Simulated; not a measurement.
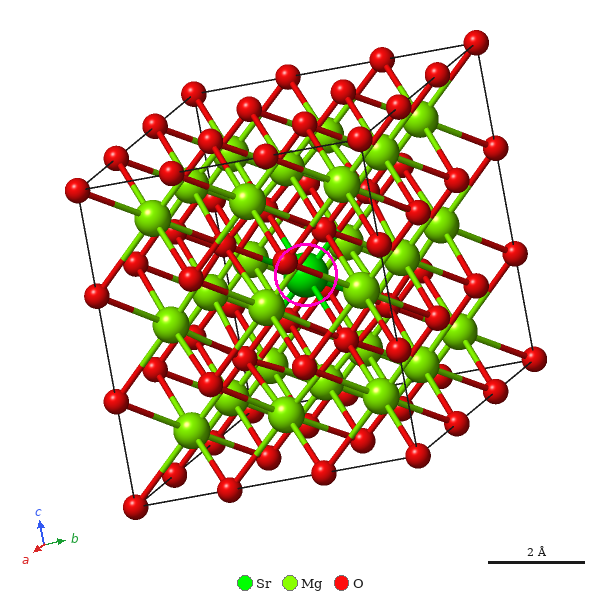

Structure drawing (ball-and-stick), viewed slightly off an axis. The parallelepiped is the supercell. The host is MgO, in a cell of 54 sites, and the cell is neutral. A ring marks the defect's site.

> Where does the cell differ from the host, and how?

Strontium on a magnesium site (a substitutional impurity). It is bonded to six O in an octahedral arrangement at about 2.3 Å.

The atoms were relaxed in the host's cell with DFT PBE, scalar-relativistic, plane waves, PAW.

The PBE relaxation behind this (54 atoms in its input) took 29 s of wall time on 8 threads of Arm Neoverse V2, with a peak memory of 2 GiB. The machine was shared, and the program was a development build.
